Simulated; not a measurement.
Geometry relaxation of HfS

System: HfS (P-6m2, 2 atoms in the cell).
Method: DFT LDA, scalar-relativistic, plane waves, PAW, no spin polarisation.

The structure derives from a Materials Project entry. It belongs to a series of runs on one base structure; here: cell and atoms relaxed tightly for response. Figures and captions count atoms from 1; the log counts them from 0 in places.

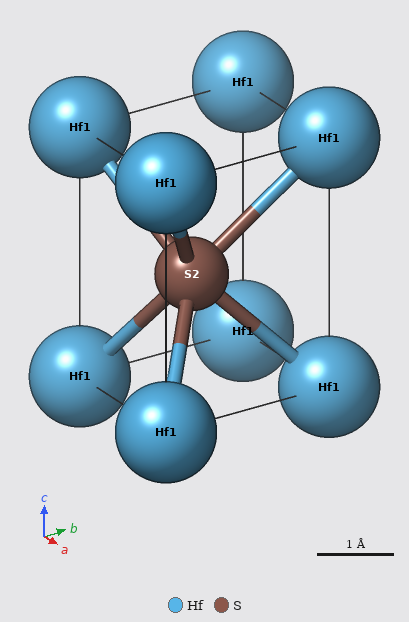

The starting structure (ball-and-stick view of the cell of the calculation, seen slightly off an axis; atoms are numbered from 1 in the order of the input). Near neighbours in the crystal (not all of them lie inside the picture): Hf has 6 S at 2.56 Å; S has 6 Hf at 2.56 Å.

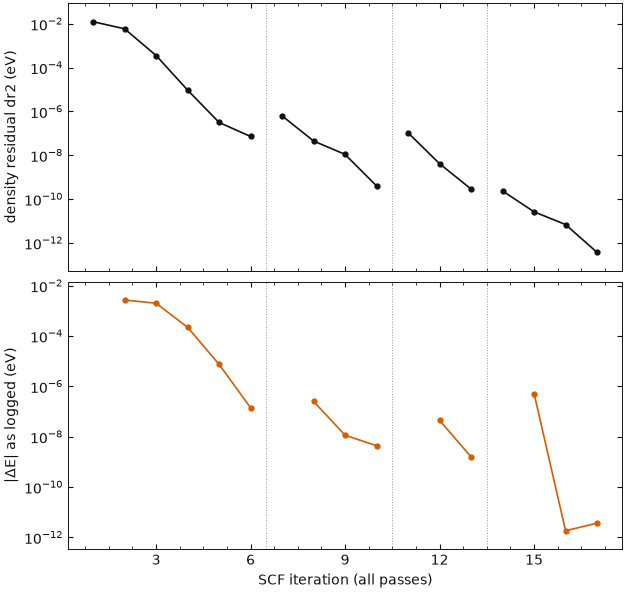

Convergence of the self-consistent field: density residual dr2 and size of the energy change against the SCF iteration. The dotted lines part the SCF passes of the relaxation: geometry steps, rejected trials and re-solves on a re-selected basis. The passes take 6, 4, 3 and 4 iterations.

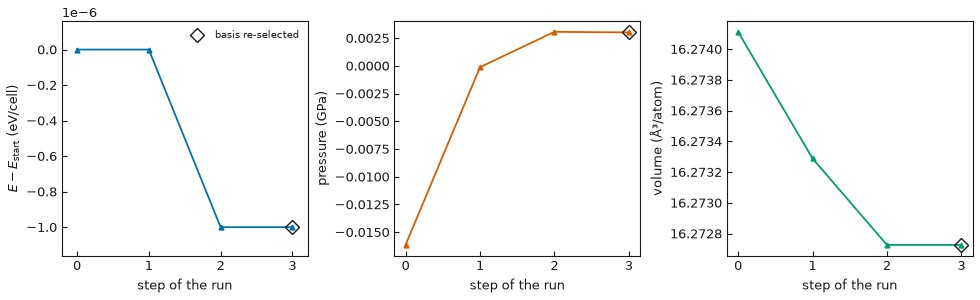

Progress of the relaxation, step by step (the first geometry is step 0 here and step 1 in the log). No atom moves by more than 0.005 Å. The cell stays as it was. The space group stays P-6m2 (No. 187). Over 2 geometry steps the energy falls by next to nothing (0.0 meV per cell of the calculation). All forces vanish by symmetry, so only the cell relaxes. Pressure: −0.02 GPa at the start and 0.00 GPa at the end. A last SCF at the same geometry on a re-selected plane-wave basis shifts the energy by next to nothing (0.0 meV per cell of the calculation).

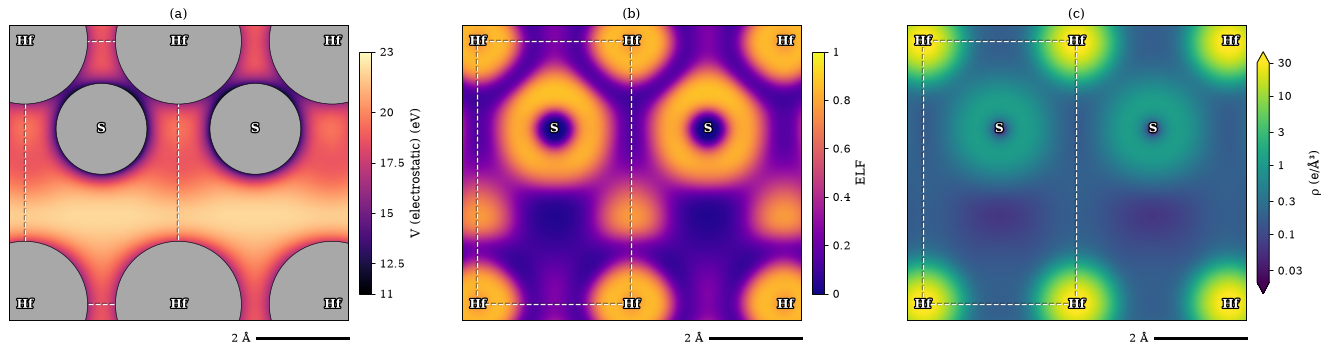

(a) electrostatic potential energy of an electron; (b) ELF; (c) valence electron density on the (110) plane of the conventional cell. Grey discs, where drawn, cover atomic cores. Hf–S (2.56 Å): the density is about 0.4 e/Å³ at the midpoint; the ELF is about 0.30 at the midpoint (no shared pair; the contact is polar). Away from the nuclei the density in this plane falls to 0.07 e/Å³ at its lowest. The strong features right at Hf lie inside the PAW spheres (semicore, d or f shells) and say nothing about bonding. Outside the cores the potential energy rises away from the atoms and is highest about 1.9 Å from the nearest atoms; outside the discs it spans about 11 eV, and its zero is arbitrary. The fields are those of the smooth PAW valence density.

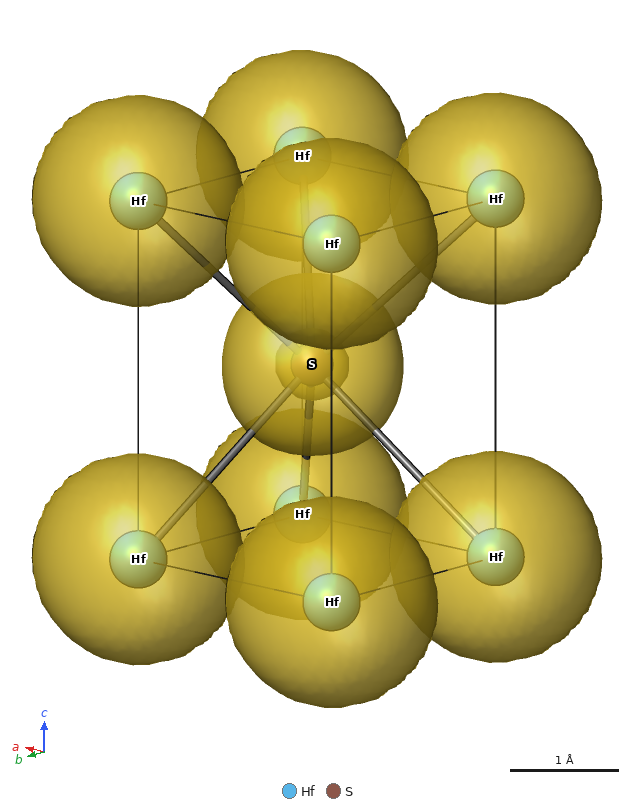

Isosurface of the valence electron density at 0.8 e/Å³ (yellow), seen at an oblique angle. Sticks mark near contacts. The outline is the cell set on symmetry axes. At this value the density breaks into separate islands; it holds about 75 % of the electrons treated as valence (semicore included). It is pinched off along the Hf–S (2.56 Å) contacts. On the grid the lowest density along these lines, outside the cores, is 0.4 e/Å³ (Hf–S, 2.56 Å).

The input that produced these results follows, with the program's output.

## Input file
```yaml
crystal:
  lattice:
    - [3.3356282247, 0.0, 0.0]
    - [-1.6678141124, 2.8887387802, 0.0]
    - [0.0, 0.0, 3.3778576892]
  atoms:
    - { symbol: Hf, position: [0.0, 0.0, 0.0] }
    - { symbol: S, position: [0.6666666667, 0.3333333333, 0.5] }
basis:
  ecutwfc: 420
kpoints:
  mp_grid: { grid: [12, 12, 12] }
hamiltonian:
  xc: lda
scf:
  occupations: { method: fermi_dirac, width: 0.15 }
output:
  forces: true
  stress: true
  eigenvalues: true
  write_density: true
  write_potential: true
  elf: true
  volumetric_format: npy
relax:
  adjacent_minimum: "off"
  f_tol: 0.001
  max_steps: 60
  cell: { stress_tol: 0.01 }
```

Run as:
```bash
dft run input.yaml --threads 1 --pin off --max-ram 3072MiB --backend cpu --events-out ev --progress --plain --runs-dir out
```

## The program's output
```
Engine: dft, aarch64-unknown-linux-gnu
Pseudopotentials: kind: paw
Pseudopotential: Hf, paw, valence charge 26, recommended cutoff 420 eV (normal), Hf.paw
Pseudopotential: S, paw, valence charge 6, recommended cutoff 420 eV (normal), S.paw
Functional definition: SPW92
  exchange = slater_x
  correlation = pw_c
Crystal: 2 atoms, lattice volume = 32.548 Å³
Basis set: ecut = 420 eV, 635 PW (Γ)
Bands: 20, of which v1, the nominal top of the filled ones, is band 16 counted from 1 (15 counted from 0)
Symmetry: 12 space group operations
Space group: P-6m2 (ITA 187), of the structure as read, at distance tolerance 3.2e-5 Å
k-points: 133 of 1728 (time reversal used)
Non-local potential: Hf, projectors of the file, l = 0: 3, l = 1: 2, l = 2: 2, l = 3: 3
Non-local potential: S, projectors of the file, l = 0: 2, l = 1: 2, l = 2: 2
PAW form: soft (Blöchl's): semilocal exchange-correlation on the pseudo side does not see the compensation charge
PAW frozen core: Hf, regenerated for the run's functional, and the local potential with it (the file was generated under x = pbe(κ = 0.804, μ = 0.2195149727645171), c = pbe(β = 0.06672455060314922))
PAW frozen core: S, regenerated for the run's functional, and the local potential with it (the file was generated under x = pbe(κ = 0.804, μ = 0.2195149727645171), c = pbe(β = 0.06672455060314922))
PAW one-centre angular grid: Hf, 590 points (default); XC on 64 Gauss nodes
PAW one-centre angular grid: S, 110 points (default); XC on 64 Gauss nodes
Initial density: superposition of atomic densities (neutral atoms: chi_scale 0, normalization atom), corrected by the library's trained network
Initial wavefunctions: pseudopotential atomic-orbital guess
Functional: x = slater, c = lda
SCF iter   1: F=—  HF=-16349.823606 eV  |F-HF|=—  |Δ(HF+E_count)|=         —  Δρ=6.84e-3  dr2=1.25e-2  ethr=1.77e-3  ⟨swp⟩=5.0  Hψ=11481  notcnv=0
preconditioner: auto → none  [metal: Δε(μ)=0.046 eV  Ē_g=17.356 eV  σ=0.150 eV  W_gap=0.08  n_scr=8 (ndim 8)  ℏωp=35.6 eV  f_vac=0.000  D(μ)=0.24/eV (n_scr^D=0)  sad-step TF]
SCF iter   2: F=—  HF=-16349.820911 eV  |F-HF|=—  |Δ(HF+E_count)|=   2.69e-3  Δρ=4.21e-3  dr2=5.92e-3  ethr=3.91e-5  ⟨swp⟩=1.0  Hψ=3729  notcnv=0
SCF iter   3: F=—  HF=-16349.818899 eV  |F-HF|=—  |Δ(HF+E_count)|=   2.01e-3  Δρ=9.22e-4  dr2=3.57e-4  ethr=1.85e-5  ⟨swp⟩=2.0  Hψ=4266  notcnv=0
SCF iter   4: F=—  HF=-16349.818678 eV  |F-HF|=—  |Δ(HF+E_count)|=   2.21e-4  Δρ=2.54e-4  dr2=9.43e-6  ethr=1.12e-6  ⟨swp⟩=2.0  Hψ=4318  notcnv=0
SCF iter   5: F=—  HF=-16349.818671 eV  |F-HF|=—  |Δ(HF+E_count)|=   7.45e-6  Δρ=3.47e-5  dr2=3.14e-7  ethr=2.95e-8  ⟨swp⟩=2.0  Hψ=4477  notcnv=0
SCF iter   6: F=-16349.818671 eV  HF=-16349.818671 eV  |F-HF|=8.76e-8  |Δ(HF+E_count)|=   1.40e-7  Δρ=1.35e-5  dr2=7.18e-8  ethr=3.13e-10  ⟨swp⟩=9.1  Hψ=20573  notcnv=0
SCF 1 converged in 6 iterations: F = -16349.818671 eV  dr2 = 7.18e-8
  Residual-converged pass: ⟨swp⟩=1.0  Hψ=3193  notcnv=0  max |occ|·‖R‖ = 7.0e-9 eV (tolerance 1.0e-8 eV)  dr2=7.18e-8  dr2_onsite=2.82e-8  max |Δocc| = 1.7e-10
  greatest PAW one-centre occupation: 0.998 electrons in one spin orbital (limit 2), on the Hf atom at site 0 (counted from 0), in its partial waves of l = 3
relax step   1: F+E_penalty+E_count = -16349.81867063 eV  Δ(F+E_penalty+E_count) = +0.000e0 eV  max|allowed force component| = 4.626e-17 eV/Å  Δτ_max = 0.0000 Å  P = -0.016 GPa  Ω = 32.548 Å³  (6 SCF iters, dr2 threshold 1.00e-7 eV, accepted)
Crystal: 2 atoms, lattice volume = 32.547 Å³
Initial density: handed on by an earlier stage of this run
Initial wavefunctions: those handed on with the density
iter 1 solved again at ethr=1.81e-9 eV; its pass at ethr=3.10e-3 eV (dr2=5.79e-7 eV) is discarded
SCF iter   1: F=—  HF=-16349.818672 eV  |F-HF|=—  |Δ(HF+E_count)|=         —  Δρ=3.81e-5  dr2=6.26e-7  ethr=1.81e-9  ⟨swp⟩=2.1  Hψ=13954  notcnv=0
preconditioner: auto → none  [metal: Δε(μ)=0.073 eV  Ē_g=17.353 eV  σ=0.150 eV  W_gap=0.12  n_scr=8 (ndim 8)  ℏωp=35.7 eV  f_vac=0.000  D(μ)=0.24/eV (n_scr^D=0)]
SCF iter   2: F=—  HF=-16349.818671 eV  |F-HF|=—  |Δ(HF+E_count)|=   2.51e-7  Δρ=1.24e-5  dr2=4.47e-8  ethr=1.81e-9  ⟨swp⟩=2.0  Hψ=4609  notcnv=0
SCF iter   3: F=—  HF=-16349.818671 eV  |F-HF|=—  |Δ(HF+E_count)|=   1.14e-8  Δρ=5.88e-6  dr2=1.09e-8  ethr=1.33e-11  ⟨swp⟩=7.9  Hψ=16801  notcnv=0
SCF iter   4: F=-16349.818671 eV  HF=-16349.818671 eV  |F-HF|=7.28e-12  |Δ(HF+E_count)|=   4.35e-9  Δρ=2.09e-6  dr2=3.97e-10  ethr=1.33e-11  ⟨swp⟩=7.0  Hψ=14974  notcnv=0
SCF 2 converged in 4 iterations: F = -16349.818671 eV  dr2 = 3.97e-10
relax step   2: F+E_penalty+E_count = -16349.81867138 eV  Δ(F+E_penalty+E_count) = -7.471e-7 eV  max|allowed force component| = 3.469e-17 eV/Å  Δτ_max = 0.0000 Å  P = -0.000 GPa  Ω = 32.547 Å³  energy of the carried Pulay correction = +3.200e-7 eV  (4 SCF iters, dr2 threshold 4.25e-9 eV, accepted)
Crystal: 2 atoms, lattice volume = 32.545 Å³
iter 1 solved again at ethr=3.20e-10 eV; its pass at ethr=3.10e-3 eV (dr2=1.02e-7 eV) is discarded
SCF iter   1: F=—  HF=-16349.818672 eV  |F-HF|=—  |Δ(HF+E_count)|=         —  Δρ=1.41e-5  dr2=1.06e-7  ethr=3.20e-10  ⟨swp⟩=2.1  Hψ=14000  notcnv=0
preconditioner: auto → none  [metal: Δε(μ)=0.073 eV  Ē_g=17.354 eV  σ=0.150 eV  W_gap=0.12  n_scr=8 (ndim 8)  ℏωp=35.7 eV  f_vac=0.000  D(μ)=0.24/eV (n_scr^D=0)]
SCF iter   2: F=—  HF=-16349.818672 eV  |F-HF|=—  |Δ(HF+E_count)|=   4.43e-8  Δρ=3.90e-6  dr2=4.10e-9  ethr=3.20e-10  ⟨swp⟩=2.0  Hψ=4088  notcnv=0
SCF iter   3: F=-16349.818672 eV  HF=-16349.818672 eV  |F-HF|=1.58e-10  |Δ(HF+E_count)|=   1.56e-9  Δρ=1.15e-6  dr2=2.86e-10  ethr=2.28e-12  ⟨swp⟩=6.9  Hψ=14596  notcnv=0
SCF 3 converged in 3 iterations: F = -16349.818672 eV  dr2 = 2.86e-10
relax step   3: F+E_penalty+E_count = -16349.81867190 eV  Δ(F+E_penalty+E_count) = -5.224e-7 eV  max|allowed force component| = 5.435e-17 eV/Å  Δτ_max = 0.0000 Å  P = +0.003 GPa  Ω = 32.545 Å³  energy of the carried Pulay correction = +5.752e-7 eV  (3 SCF iters, dr2 threshold 7.31e-10 eV, accepted)
Initial wavefunctions: pseudopotential atomic-orbital guess (no wavefunctions were taken with the density)
iter 1 solved again at ethr=1.52e-8 eV; its pass at ethr=3.10e-3 eV (dr2=4.87e-6 eV) is discarded
SCF iter   1: F=—  HF=-16349.818672 eV  |F-HF|=—  |Δ(HF+E_count)|=         —  Δρ=1.18e-6  dr2=2.34e-10  ethr=1.52e-8  ⟨swp⟩=3.3  Hψ=19926  notcnv=0
eigensolver tolerance schedule: the retry pair's looser diagonalisation over-reported the residual by 20805.95 of it (diagonalisation noise at 0.11 of the residual, at the tolerance the schedule requests for it); recorded, not acted on — ethr = c·dr2/N_el stays at c = 1.0e-1
SCF iter   2: F=—  HF=-16349.818672 eV  |F-HF|=—  |Δ(HF+E_count)|=   5.16e-7  Δρ=5.31e-7  dr2=2.61e-11  ethr=7.32e-13 (applied; sched 1.00e-12)  ⟨swp⟩=3.1  Hψ=6470  notcnv=0
SCF iter   3: F=—  HF=-16349.818672 eV  |F-HF|=—  |Δ(HF+E_count)|=  1.82e-12  Δρ=2.50e-7  dr2=6.85e-12  ethr=8.16e-14 (applied; sched 1.00e-12)  ⟨swp⟩=2.0  Hψ=4797  notcnv=0
SCF iter   4: F=-16349.818672 eV  HF=-16349.818672 eV  |F-HF|=1.82e-12  |Δ(HF+E_count)|=  3.64e-12  Δρ=5.65e-8  dr2=3.67e-13  ethr=1.00e-12  ⟨swp⟩=3.7  Hψ=12557  notcnv=0
SCF 4 converged in 4 iterations: F = -16349.818672 eV  dr2 = 3.67e-13
relax step   4: F+E_penalty+E_count = -16349.81867183 eV  Δ(F+E_penalty+E_count) = +7.516e-8 eV  max|allowed force component| = 7.748e-17 eV/Å  Δτ_max = 0.0000 Å  P = +0.003 GPa  Ω = 32.545 Å³  stress off target by 3.23e-3 GPa  SCF on the basis re-selected at this cell (its energy is not comparable with the rows above)  (4 SCF iters)
basis re-selected at this cell: Δ(F+E_penalty+E_count) = +7.516e-8 eV, ΔP = -0.000 GPa vs the last step (what re-selecting the basis moved, of the pressure what is left beyond the Pulay correction that the steps carried, after the strain that the cell walked since its last selection, with what the two solves' SCF thresholds leave and, on support functions, any second-order correction that the steps lacked; it is no measure of the basis error at this ecutwfc). This SCF's stress stands 3.23e-3 GPa from its target on what of the cell is left free (relax.cell.stress_tol is 1.00e-2 GPa) and its largest allowed force component is 7.75e-17 eV/Å (relax.f_tol is 1.00e-3 eV/Å): within both
SCF converged after 4 iterations
Free energy (F): -16349.818672 eV
Harris-Foulkes:  -16349.818672 eV  (|F-HF|=1.82e-12)
Internal energy: -16349.797667 eV  (E = F + TS)
E sigma→0 (E₀):  -16349.808169 eV
Entropy (-TS):   -0.021005 eV (-10.502 meV/atom)
Fermi energy:    19.153647 eV
--- Per-component energies (eV) ---
  E_band       = 62.237452
  E_kinetic    = 538.296112
  E_local      = -5567.333988  (includes V_loc(G=0)·N_el)
  E_nonlocal   = -1203.839720
  E_hartree    = 2621.785526
  E_xc         = -396.949422
  E_vxc        = -358.575095  (∫ρ·V_xc dr)
  E_paw        = -7254.356969  (= ΣΔE_a)
  E_vpaw       = 1410.119089  (= ΣTr[D̂ρ^β])
  E_aug_tail   = 0.000000  (compensation charges beyond the density's cutoff)
  E_ewald      = -5090.009647
  E_core_change = 2.610440  (= ΣΔE_core)
  E_smearing   = -0.021005  (= −TS)
  E_closure    = 0.000000  (closes the sum)
  Σ components = -16349.818672   (vs F -16349.818672, Δ=0.00e0)
--- Forces (eV/Å), atoms counted from 1 ---
  atom   1  Hf    -0.00000000    -0.00000000    -0.00000000
  atom   2  S     -0.00000000    -0.00000000     0.00000000
  max |Σ_I F_I| component: 2.89e-16 eV/Å
--- Stress (GPa, compression-positive) ---
        0.003228       0.000000      -0.000000
        0.000000       0.003228      -0.000000
       -0.000000      -0.000000       0.002579
  P = ⅓ Tr σ = 0.0030 GPa (0.030 kbar)
--- Band table (eV; the first three rows and the last of 133) ---
  k-point 0: bands = ["-43.1896", "-11.9774", "-11.7043", "-11.7043", "2.7375", "6.7918", "6.7935", "6.7935", "6.7947", "6.7947", "6.8313", "6.8814", "15.1682", "15.1682", "15.5235", "15.9376", "21.1021", "21.8423", "21.8423", "22.3384"]
  k-point 1: bands = ["-43.1889", "-12.0015", "-11.7024", "-11.7024", "2.8323", "6.7897", "6.7916", "6.7916", "6.7969", "6.7969", "6.8312", "6.8814", "14.5708", "15.2062", "15.2062", "16.7989", "21.0493", "21.0493", "21.3144", "23.0477"]
  k-point 2: bands = ["-43.1870", "-12.0667", "-11.6972", "-11.6972", "3.1024", "6.7845", "6.7879", "6.7879", "6.8017", "6.8017", "6.8306", "6.8814", "13.3852", "15.3092", "15.3092", "17.8064", "20.1912", "20.1912", "21.8485", "23.3810"]
  k-point 132: bands = ["-43.1549", "-12.1814", "-11.9919", "-11.9481", "4.6759", "6.7985", "6.7996", "6.8064", "6.8069", "6.8315", "6.8641", "6.9009", "11.7094", "12.6002", "14.1577", "18.9350", "21.8313", "23.3394", "23.6296", "25.1868"]
--- Relaxed structure (3 steps of the walk, 3 accepted, 1 SCFs on fresh bases) ---
  F+E_penalty+E_count = -16349.81867183 eV   max|allowed force component| = 7.748e-17 eV/Å   (the final SCF, on the basis selected at the relaxed cell)
  cell:  # Å, volume = 32.5454 Å³
    - [3.3357621602334113, 2.886864559923152e-11, 7.733917926503068e-21]
    - [-1.6678810801417066, 2.888854771730557, -3.866958963313623e-21]
    - [7.831830280755184e-21, -4.822177305292432e-33, 3.377298800908215]
  atoms:
    - { symbol: Hf, position: [-3.700743415524894e-17, 1.6000864800854785e-33, -3.1180796683776693e-34] }
    - { symbol: S, position: [0.6666666666666667, 0.3333333333333333, 0.5000000000000001] }
```

## Trajectory as extended XYZ (Å, eV, eV/Å), 4 frames, from step=1 to step=4
```
2
Lattice="3.3356 0.0000 0.0000 -1.6678 2.8887 0.0000 0.0000 0.0000 3.3779" Properties=species:S:1:pos:R:3:forces:R:3 step=1 energy=-16349.81867 pressure_GPa=-0.02
Hf    0.0000    0.0000    0.0000    0.0000   0.0000   0.0000
S     1.6678    0.9629    1.6889    0.0000   0.0000   0.0000
2
Lattice="3.3360 0.0000 0.0000 -1.6680 2.8890 0.0000 0.0000 0.0000 3.3770" Properties=species:S:1:pos:R:3:forces:R:3 step=2 energy=-16349.81867 pressure_GPa=-0.00
Hf    0.0000    0.0000    0.0000    0.0000   0.0000   0.0000
S     1.6680    0.9630    1.6885    0.0000   0.0000   0.0000
2
Lattice="3.3358 0.0000 0.0000 -1.6679 2.8889 0.0000 0.0000 0.0000 3.3773" Properties=species:S:1:pos:R:3:forces:R:3 step=3 energy=-16349.81867 pressure_GPa=0.00
Hf    0.0000    0.0000    0.0000    0.0000   0.0000   0.0000
S     1.6679    0.9630    1.6886    0.0000   0.0000   0.0000
2
Lattice="3.3358 0.0000 0.0000 -1.6679 2.8889 0.0000 0.0000 0.0000 3.3773" Properties=species:S:1:pos:R:3:forces:R:3 step=4 energy=-16349.81867 pressure_GPa=0.00
Hf    0.0000    0.0000    0.0000    0.0000   0.0000   0.0000
S     1.6679    0.9630    1.6886    0.0000   0.0000   0.0000
```

## Key numbers

- outcome: converged
- space group (tolerance 0.01 Å): P-6m2 (187)
- electrons treated: 32
- free energy: −16349.8187 eV
- Fermi energy: 19.154 eV
- gap on the k-point mesh: none (metallic)
- pressure: 0.00 GPa
- final volume: 32.55 Å³
- largest force (length of the vector) at the end: under 0.001 eV/Å
- final cell: a = 3.336 Å, b = 3.336 Å, c = 3.377 Å, α = 90.00°, β = 90.00°, γ = 120.00°
- hardware: 1 thread of Arm Neoverse V1, 24 GiB of memory available, shared host
- wall time: 37 s
- peak memory: 0.39 GiB

## Remarks

Results are sensitive to the k-point mesh. Spin–orbit coupling is left out, which matters for Hf.
